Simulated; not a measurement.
## Geometry relaxation, with input and output: C

- system: C (slab, 8 atoms in the cell)
- method: DFT PBE+D3(BJ), scalar-relativistic, plane waves, PAW, no spin polarisation

The structure derives from an entry of the Crystallography Open Database. The input holds or restrains some coordinates. It belongs to a series of runs on one base structure; here: clean slab, lower half held.

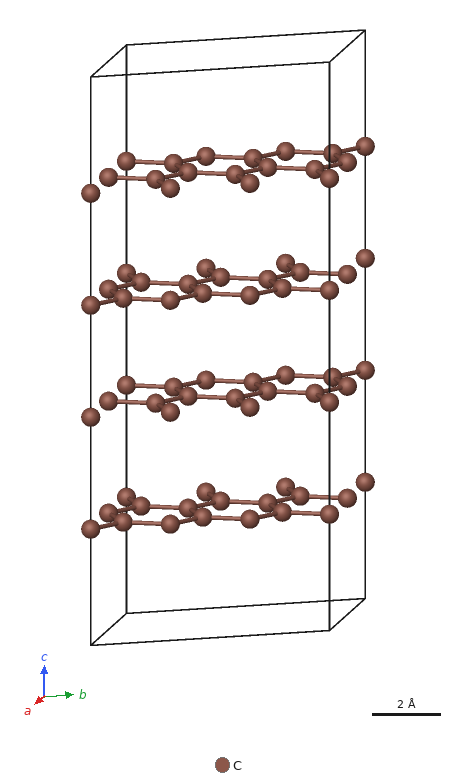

**Figure 1.** The structure as given in the input (ball-and-stick view of the 2 × 3 repeat of the cell, with the vacuum cut short, seen slightly off an axis). An atom can appear more than once, as a periodic image. Near neighbours in the periodic cell (some may lie outside the picture): C has 3 C at 1.42 Å.

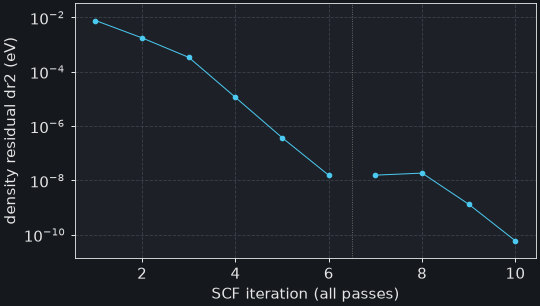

**Figure 2.** Convergence of the self-consistent field: density residual dr2 against the SCF iteration. The dotted lines part the SCF passes of the relaxation: geometry steps, rejected trials and re-solves on a re-selected basis. The passes take 6 and 4 iterations.

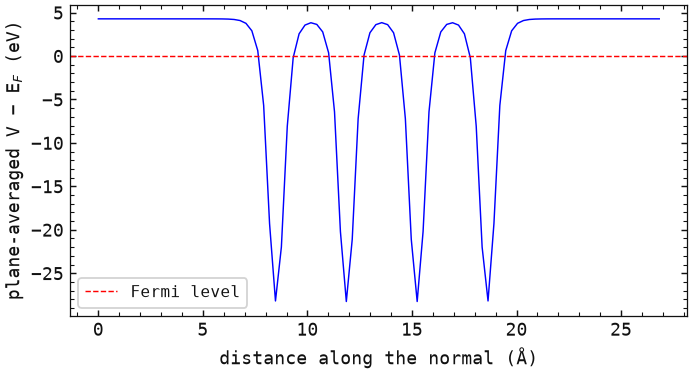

**Figure 3.** Plane average of the electrostatic potential energy of an electron across the cell, from the Fermi level. The vacuum level lies 4.28 eV above the Fermi level.

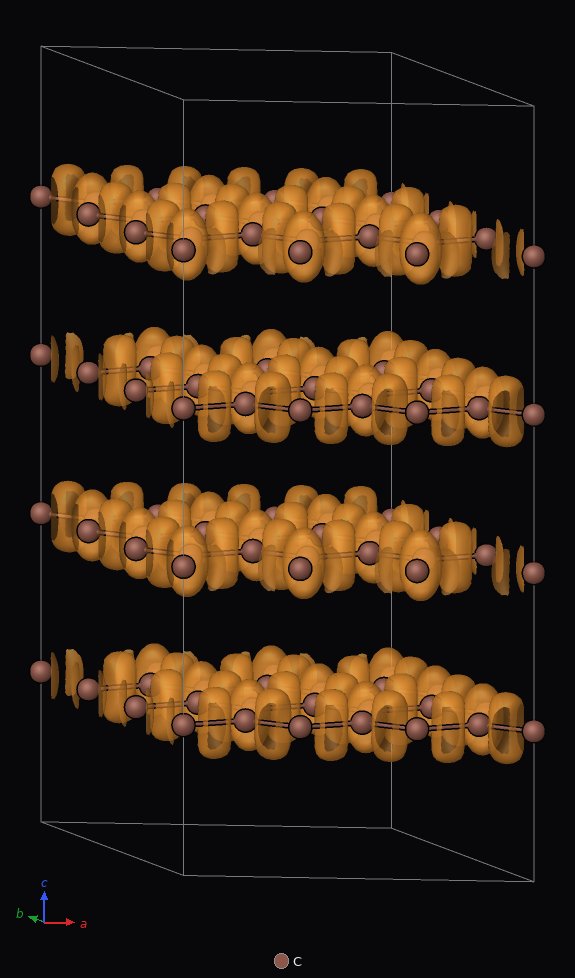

**Figure 4.** Isosurface of the electron localisation function at 0.75 (orange), seen slightly off an axis. Only the valence region is drawn (cores and ρ < 0.01 e/Å³ removed). Sticks mark near contacts. The ELF exceeds this value in twelve regions between bonded C–C atoms (shared pairs), counted in one cell of 8 atoms.  Values along some short contacts: C–C (1.42 Å): the ELF peaks at about 0.95 between the atoms (a covalent bond). The plotted fields are those of the smooth pseudo-waves, so they aren't physical inside the PAW spheres.

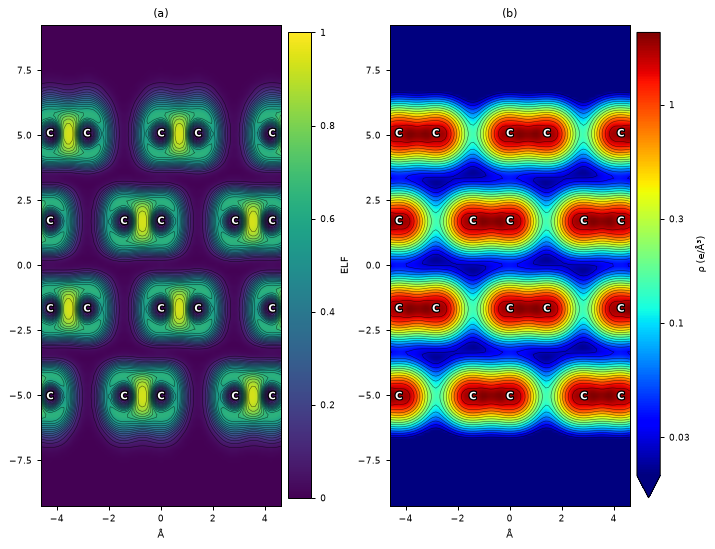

**Figure 5.** (a) ELF; (b) valence electron density on the (110) plane of the calculation cell, a cut from vacuum to vacuum. Atoms in the plane: C. C–C (1.42 Å): the density is about 2 e/Å³ at the midpoint; the ELF peaks at about 0.95 between the atoms, which marks localised, shared-pair bonding. The density dies away to nearly zero in the vacuum.

The input that produced these results follows, with the program's output.

### Input file
```yaml
crystal:
  lattice:
    - [2.464979667, 0.0, 0.0]
    - [-1.2324898335, 2.1347350114, 0.0]
    - [0.0, 0.0, 27.1076495408]
  atoms:
    - { symbol: C, position: [0.0, 0.0, 0.313564635] }
    - { symbol: C, position: [0.6666666667, 0.3333333333, 0.3135646264] }
    - { symbol: C, position: [0.0, 0.0, 0.4378548812] }
    - { symbol: C, position: [0.3333333333, 0.6666666667, 0.4378548726] }
    - { symbol: C, position: [0.0, 0.0, 0.5621451274] }
    - { symbol: C, position: [0.6666666667, 0.3333333333, 0.5621451188] }
    - { symbol: C, position: [0.0, 0.0, 0.6864353736] }
    - { symbol: C, position: [0.3333333333, 0.6666666667, 0.686435365] }
basis:
  ecutwfc: 420
kpoints:
  mp_grid: { grid: [12, 12, 1] }
hamiltonian:
  xc: pbe
  dispersion: d3bj
scf:
  occupations: { method: gaussian, width: 0.1 }
output:
  forces: true
  eigenvalues: true
  write_density: true
  write_potential: true
  elf: true
  volumetric_format: npy
relax:
  adjacent_minimum: "off"
  f_tol: 0.03
  max_steps: 70
  constraints: [{ sites: [0, 1, 2, 3] }]
efield:
  axis: 3
  dipole_correction: true
  ramp_width: 0.04
```

Launched with:
```bash
dft run input.yaml --threads 2 --pin off --max-ram 5120MiB --backend cpu --events-out ev --progress --plain --runs-dir out
```

### The program's output
```
Engine: dft, aarch64-unknown-linux-gnu
Pseudopotentials: kind: paw
Pseudopotential: C, paw, valence charge 4, recommended cutoff 420 eV (normal), C.paw
Functional definition: PBE
  parameter kappa = 0.804
  parameter beta = 0.06672455060314922
  exchange = pbe_x(kappa = kappa, mu = beta*pi^2/3)
  correlation = pbe_c(beta = beta)
Crystal: 8 atoms, lattice volume = 142.643 Å³
Basis set: ecut = 420 eV, 2689 PW (Γ), exchange–correlation on 36×36×384 points (8 copies of the dense FFT grid, shifted against one another)
Bands: 24, of which v1, the nominal top of the filled ones, is band 16 counted from 1 (15 counted from 0)
Symmetry: 6 space group operations
k-points: 19 of 144 (time reversal used)
Non-local potential: C, projectors of the file, l = 0: 2, l = 1: 2, l = 2: 1
PAW form: soft (Blöchl's): semilocal exchange-correlation on the pseudo side does not see the compensation charge
PAW one-centre angular grid: C, 110 points (default); XC on 64 Gauss nodes
Initial density: superposition of atomic densities (neutral atoms: chi_scale 0, normalization atom), corrected by the library's trained network
Initial wavefunctions: pseudopotential atomic-orbital guess
Functional: x = pbe(κ = 0.804, μ = 0.2195149727645171), c = pbe(β = 0.06672455060314922)
SCF iter   1: F=—  HF=-2008.545693 eV  |F-HF|=—  |Δ(HF+E_count)|=         —  Δρ=2.16e-3  dr2=7.66e-3  ethr=1.77e-3  p=-0.000 e·Å  D=-4.25e-9 V/Å  ΔV_dip=0.00 eV  dr2_dipole=2.29e-7  V_vac-E_F(+/−)=4.53/4.53 eV  ⟨swp⟩=7.9  Hψ=2546  notcnv=0
efield: sawtooth ramp at fractional position 0.9800 (placed from the atoms, in the widest stretch of the axis that holds none; the zero of the levels goes with the place), width 0.0400; the density the first Hamiltonian is built on has a dipole p = -0.000 e·Å; the dipole correction subtracts the counter field D = -4.25e-9 V/Å, which shifts the + side's vacuum level by +0.00 eV against the − side's; the planar-averaged density in the ramp window peaks in size at 1.6e-5 e/Å³
preconditioner: auto → LDOS  [metal: Δε(μ)=0.038 eV  Ē_g=15.228 eV  σ=0.100 eV  W_gap=0.21  n_scr=18 (ndim 8)  ℏωp=17.6 eV  f_vac=0.498  D(μ)=0.61/eV (n_scr^D=6)  β→1.0]
SCF iter   2: F=—  HF=-2008.547306 eV  |F-HF|=—  |Δ(HF+E_count)|=   1.61e-3  Δρ=6.62e-4  dr2=1.75e-3  ethr=2.39e-5  p=0.000 e·Å  D=4.01e-6 V/Å  ΔV_dip=-0.00 eV  dr2_dipole=2.14e-7  V_vac-E_F(+/−)=4.21/4.21 eV  ⟨swp⟩=2.6  Hψ=981  notcnv=0  defer=39
SCF iter   3: F=—  HF=-2008.546959 eV  |F-HF|=—  |Δ(HF+E_count)|=   3.47e-4  Δρ=2.67e-4  dr2=3.36e-4  ethr=5.46e-6  p=-0.000 e·Å  D=-1.57e-5 V/Å  ΔV_dip=0.00 eV  dr2_dipole=6.06e-8  V_vac-E_F(+/−)=4.30/4.30 eV  ⟨swp⟩=2.1  Hψ=704  notcnv=0  defer=39
iter 4 did not close the SCF: its close was put off for the readings that it lacked (scf_convergence_deferred on its scf_iter line)
SCF iter   4: F=-2008.546905 eV  HF=-2008.546908 eV  |F-HF|=2.42e-6  |Δ(HF+E_count)|=   5.16e-5  Δρ=6.07e-5  dr2=1.13e-5  ethr=1.05e-6  p=-0.000 e·Å  D=-1.71e-6 V/Å  ΔV_dip=0.00 eV  dr2_dipole=3.24e-10  V_vac-E_F(+/−)=4.28/4.28 eV  ⟨swp⟩=2.0  Hψ=540  notcnv=0  defer=39
iter 5 did not close the SCF: its close was put off for the readings that it lacked (scf_convergence_deferred on its scf_iter line)
SCF iter   5: F=-2008.546912 eV  HF=-2008.546912 eV  |F-HF|=9.89e-8  |Δ(HF+E_count)|=   3.82e-6  Δρ=1.17e-5  dr2=3.71e-7  ethr=3.52e-8  p=-0.000 e·Å  D=-1.40e-6 V/Å  ΔV_dip=0.00 eV  dr2_dipole=5.80e-10  V_vac-E_F(+/−)=4.28/4.28 eV  ⟨swp⟩=2.1  Hψ=639  notcnv=0  defer=39
SCF iter   6: F=-2008.546912 eV  HF=-2008.546912 eV  |F-HF|=1.37e-7  |Δ(HF+E_count)|=   1.80e-7  Δρ=3.76e-6  dr2=1.53e-8  ethr=1.16e-9  p=0.000 e·Å  D=9.17e-7 V/Å  ΔV_dip=-0.00 eV  dr2_dipole=2.93e-10  V_vac-E_F(+/−)=4.28/4.28 eV  ⟨swp⟩=16.7  Hψ=4055  notcnv=0
SCF 1 converged in 6 iterations: F = -2008.546912 eV  dr2 = 1.53e-8
  greatest PAW one-centre occupation: 0.673 electrons in one spin orbital (limit 2), on the C atom at site 4 (counted from 0), in its partial waves of l = 0
relax step   1: F+E_penalty+E_count = -2008.54691189 eV  Δ(F+E_penalty+E_count) = +0.000e0 eV  max|allowed force component| = 1.202e-2 eV/Å  Δτ_max = 0.0000 Å  (6 SCF iters, dr2 threshold 2.25e-5 eV, accepted)
Initial density: handed on by an earlier stage of this run
Initial wavefunctions: those handed on with the density
iter 1 solved again at ethr=4.84e-11 eV; its pass at ethr=3.10e-3 eV (dr2=1.55e-8 eV) is discarded
SCF iter   1: F=—  HF=-2008.546876 eV  |F-HF|=—  |Δ(HF+E_count)|=         —  Δρ=3.89e-6  dr2=1.55e-8  ethr=4.84e-11  p=0.000 e·Å  D=9.17e-7 V/Å  ΔV_dip=-0.00 eV  dr2_dipole=2.92e-10  V_vac-E_F(+/−)=4.28/4.28 eV  ⟨swp⟩=1.0  Hψ=1368  notcnv=0
efield: sawtooth ramp at fractional position 0.9800 (handed on by an earlier solve), width 0.0400; the density the first Hamiltonian is built on has a dipole p = 0.000 e·Å; the dipole correction subtracts the counter field D = 9.17e-7 V/Å, which shifts the + side's vacuum level by -0.00 eV against the − side's; the planar-averaged density in the ramp window peaks in size at 1.1e-7 e/Å³
preconditioner: auto → LDOS  [metal: Δε(μ)=0.017 eV  Ē_g=15.196 eV  σ=0.100 eV  W_gap=0.10  n_scr=18 (ndim 8)  ℏωp=17.6 eV  f_vac=0.498  D(μ)=0.63/eV (n_scr^D=6)  β→1.0]
iter 2 did not close the SCF: its close was put off until two iterations running show no level that it waits for move by more than its bar (scf_convergence_deferred on its scf_iter line)
SCF iter   2: F=-2008.546912 eV  HF=-2008.546912 eV  |F-HF|=8.66e-9  |Δ(HF+E_count)|=   3.58e-5  Δρ=3.71e-6  dr2=1.84e-8  ethr=4.84e-11  p=-0.000 e·Å  D=-1.37e-6 V/Å  ΔV_dip=0.00 eV  dr2_dipole=5.54e-10  V_vac-E_F(+/−)=4.28/4.28 eV  ⟨swp⟩=13.2  Hψ=3349  notcnv=0
iter 3 did not close the SCF: its close was put off until two iterations running show no level that it waits for move by more than its bar (scf_convergence_deferred on its scf_iter line)
SCF iter   3: F=-2008.546912 eV  HF=-2008.546912 eV  |F-HF|=2.63e-10  |Δ(HF+E_count)|=  5.60e-10  Δρ=1.00e-6  dr2=1.31e-9  ethr=4.84e-11  p=0.000 e·Å  D=5.30e-7 V/Å  ΔV_dip=-0.00 eV  dr2_dipole=6.86e-11  V_vac-E_F(+/−)=4.28/4.28 eV  ⟨swp⟩=7.6  Hψ=2909  notcnv=0
SCF iter   4: F=-2008.546912 eV  HF=-2008.546912 eV  |F-HF|=1.12e-10  |Δ(HF+E_count)|=  8.52e-10  Δρ=1.76e-7  dr2=5.88e-11  ethr=4.08e-12  p=-0.000 e·Å  D=-1.41e-7 V/Å  ΔV_dip=0.00 eV  dr2_dipole=3.55e-12  V_vac-E_F(+/−)=4.28/4.28 eV  ⟨swp⟩=6.3  Hψ=2602  notcnv=0
SCF 2 converged in 4 iterations: F = -2008.546912 eV  dr2 = 5.88e-11
relax step   2: F+E_penalty+E_count = -2008.54691190 eV  Δ(F+E_penalty+E_count) = -6.921e-9 eV  max|allowed force component| = 1.205e-2 eV/Å  Δτ_max = 0.0000 Å  (4 SCF iters, accepted)
WARN: The output density's exchange-correlation potential varies sharply where the density is thin. Do not read a vacuum level from v_tot or v_xc, or from such a field of the output density. On a cell that repeats whose density bears no net charge and no dipole along the vacuum's axis use v_es (v_loc + v_h of the components); under efield.dipole_correction with no amplitude use v_es + v_field, which holds any external_charges[].barrier, or the levels of the report's work_function block, which leave it out; under a non-zero efield.amplitude the vacuum is tilted and has no level; on a cell that repeats and bears such a dipole with no correction it is tilted too, and efield.dipole_correction with no amplitude gives each side of its ramp a level where efield: is served; in a cell that repeats whose density bears a net charge (total_charge, or a fill off its count) it is curved and has none; of a slab under crystal.periodic whose density bears no net charge use v_es, which has a level on each side, short of where the two are joined; of another it falls or rises all the way out and has none; of a slab beside external_charges read slab_vacuum_level instead, which it has where they leave it neutral. The grid or the basis barely resolves most such structure, and the values can differ between equally converged runs; as a rule a tighter scf.convergence.dr2_threshold does not remove it. Where the density itself ripples (under the LDA too) a higher basis.ecutwfc lessens it. The files hold the spikes' plane waves up to the density's cutoff. Files: v_tot_of_output_density and the like, and their columns of v_z.tsv (output.write_potential); v_xc_of_output_density and the like, and their columns of v_comp_z.tsv (output.write_potential_components). Measured: with its Gaussian average of σ = 0.25 Å subtracted twice, the exchange-correlation potential is over 0.1 eV at 44 of the grid points where the equally averaged density (valence and model cores) is under 1e-3 e/Å³, and 0.239 eV at the most among them, at an averaged density of 5.9e-8 e/Å³. The input density's (outcome.potential() and, of a run that writes arrays, v_tot and v_xc) is over 0.1 eV, so measured, at 13 points of its own thin density, 0.123 eV at the most. See output.write_potential in the manual, Limitations
SCF converged after 4 iterations
Free energy (F): -2008.546912 eV
Harris-Foulkes:  -2008.546912 eV  (|F-HF|=1.12e-10)
Internal energy: -2008.543774 eV  (E = F + TS)
E sigma→0 (E₀):  -2008.545343 eV
Entropy (-TS):   -0.003138 eV (-0.392 meV/atom)
Fermi energy:    1.299238 eV
Dipole field:    D = 0.000003 V/Å  (p = 0.000002 e·Å, saw-weighted, corrected)
Work function:   Φ+ = 4.2785 eV   Φ− = 4.2785 eV
Levels:          The Fermi level and band energies are counted from a zero that moves with the ramp; work functions are not
--- Per-component energies (eV) ---
  E_band       = -250.583924
  E_kinetic    = 727.380595
  E_local      = -22406.005455  (includes V_loc(G=0)·N_el)
  E_nonlocal   = 218.427820
  E_hartree    = 10869.779878
  E_xc         = -384.053562
  E_vxc        = -475.510490  (∫ρ·V_xc dr)
  E_paw        = -794.758261  (= ΣΔE_a)
  E_vpaw       = -54.435801  (= ΣTr[D̂ρ^β])
  E_aug_tail   = 0.000060  (compensation charges beyond the density's cutoff)
  E_efield     = 0.000000  (sawtooth field / dipole correction)
  E_vefield    = 0.000000  (∫n·V_field dr)
  E_ewald      = 9761.782338
  E_disp       = -1.097187  (pairwise vdW)
  E_smearing   = -0.003138  (= −TS)
  E_closure    = 0.000000  (closes the sum)
  Σ components = -2008.546912   (vs F -2008.546912, Δ=0.00e0)
--- Forces (eV/Å), atoms counted from 1 ---
  atom   1  C      0.00000000     0.00000000     0.01150641
  atom   2  C      0.00000000    -0.00000000    -0.01204605
  atom   3  C      0.00000000    -0.00000000    -0.00553835
  atom   4  C     -0.00000000     0.00000000     0.00359188
  atom   5  C      0.00000000     0.00000000     0.00553066
  atom   6  C      0.00000000    -0.00000000    -0.00358403
  atom   7  C      0.00000000    -0.00000000    -0.01151512
  atom   8  C      0.00000000     0.00000000     0.01205296
  max |Σ_I F_I| component: 1.64e-6 eV/Å
--- Band table (eV; the first three rows and the last of 19) ---
  k-point 0: bands = ["-18.3247", "-18.2587", "-18.1686", "-18.0893", "-7.0429", "-6.6111", "-6.0251", "-5.4950", "-1.7281", "-1.7281", "-1.7275", "-1.7275", "-1.7140", "-1.7140", "-1.7060", "-1.7060", "4.8291", "4.9309", "5.7999", "6.4669", "6.7029", "8.1896", "8.1900", "9.6420"]
  k-point 1: bands = ["-18.1595", "-18.0942", "-18.0050", "-17.9265", "-6.8425", "-6.4132", "-5.8310", "-5.3049", "-2.3839", "-2.3814", "-2.3664", "-2.3531", "-2.0696", "-2.0678", "-2.0537", "-2.0421", "5.0499", "5.1528", "6.0225", "6.6729", "6.9239", "8.3847", "8.4055", "9.6903"]
  k-point 2: bands = ["-17.6656", "-17.6025", "-17.5160", "-17.4397", "-6.2457", "-5.8245", "-5.2541", "-4.7403", "-4.0349", "-4.0255", "-4.0040", "-3.9823", "-2.8678", "-2.8639", "-2.8479", "-2.8327", "5.7117", "5.8175", "6.6889", "7.2907", "7.5852", "8.9502", "9.0408", "9.5968"]
  k-point 18: bands = ["-11.3576", "-11.3177", "-11.2897", "-11.2897", "-11.2762", "-11.2762", "-11.2605", "-11.2090", "-9.2582", "-9.2582", "-9.2444", "-9.2444", "0.7932", "1.1008", "1.2906", "1.2906", "1.3078", "1.3078", "1.5054", "1.8555", "11.6579", "11.6579", "12.1192", "12.1192"]
--- Relaxed structure (2 steps of the walk, 2 accepted, 0 SCFs on fresh bases) ---
  F+E_penalty+E_count = -2008.54691190 eV   max|allowed force component| = 1.205e-2 eV/Å
  atoms:
    - { symbol: C, position: [0.0, 0.0, 0.313564635] }
    - { symbol: C, position: [0.6666666666666667, 0.3333333333333333, 0.31356462640000005] }
    - { symbol: C, position: [0.0, 0.0, 0.43785488120000005] }
    - { symbol: C, position: [0.3333333333333333, 0.6666666666666667, 0.43785487260000006] }
    - { symbol: C, position: [0.0, 0.0, 0.5621451274] }
    - { symbol: C, position: [0.6666666666666667, 0.3333333333333333, 0.5621451188] }
    - { symbol: C, position: [0.0, 0.0, 0.6864353736000001] }
    - { symbol: C, position: [0.3333333333333333, 0.6666666666666667, 0.6864353650000001] }
```

### Trajectory as extended XYZ (Å, eV, eV/Å), 2 frames, from step=1 to step=2
```
8
Lattice="2.4650 0.0000 0.0000 -1.2325 2.1347 0.0000 0.0000 0.0000 27.1076" Properties=species:S:1:pos:R:3:forces:R:3 step=1 energy=-2008.54691
C     0.0000    0.0000    8.5000    0.0000   0.0000   0.0115
C     1.2325    0.7116    8.5000    0.0000   0.0000  -0.0120
C     0.0000    0.0000   11.8692    0.0000   0.0000  -0.0055
C     0.0000    1.4232   11.8692    0.0000   0.0000   0.0036
C     0.0000    0.0000   15.2384    0.0000   0.0000   0.0055
C     1.2325    0.7116   15.2384    0.0000   0.0000  -0.0036
C     0.0000    0.0000   18.6076    0.0000   0.0000  -0.0115
C     0.0000    1.4232   18.6076    0.0000   0.0000   0.0120
8
Lattice="2.4650 0.0000 0.0000 -1.2325 2.1347 0.0000 0.0000 0.0000 27.1076" Properties=species:S:1:pos:R:3:forces:R:3 step=2 energy=-2008.54691
C     0.0000    0.0000    8.5000    0.0000   0.0000   0.0115
C     1.2325    0.7116    8.5000    0.0000   0.0000  -0.0120
C     0.0000    0.0000   11.8692    0.0000   0.0000  -0.0055
C     0.0000    1.4232   11.8692    0.0000   0.0000   0.0036
C     0.0000    0.0000   15.2384    0.0000   0.0000   0.0055
C     1.2325    0.7116   15.2384    0.0000   0.0000  -0.0036
C     0.0000    0.0000   18.6076    0.0000   0.0000  -0.0115
C     0.0000    1.4232   18.6076    0.0000   0.0000   0.0121
```

### Key numbers

```csv
quantity,value
outcome,converged under the restraints of the input
electrons treated,32
free energy,−2008.5469 eV
"vacuum level above the Fermi level, top face",4.28 eV
"vacuum level above the Fermi level, bottom face",4.28 eV
Fermi energy,1.299 eV
gap on the k-point mesh,0.02 eV
final volume,142.64 Å³
work function (upper face),4.28 eV
"largest force (length of the vector) at the end, held atoms and coordinates included",0.012 eV/Å
hardware,"2 threads of Arm Neoverse V2, 24 GiB of memory available, shared host"
wall time,6.8 s (CPU time 13 s)
peak memory,0.36 GiB
```

### Remarks

Warnings of the run: the exchange-correlation potential is rough where the density is thin.
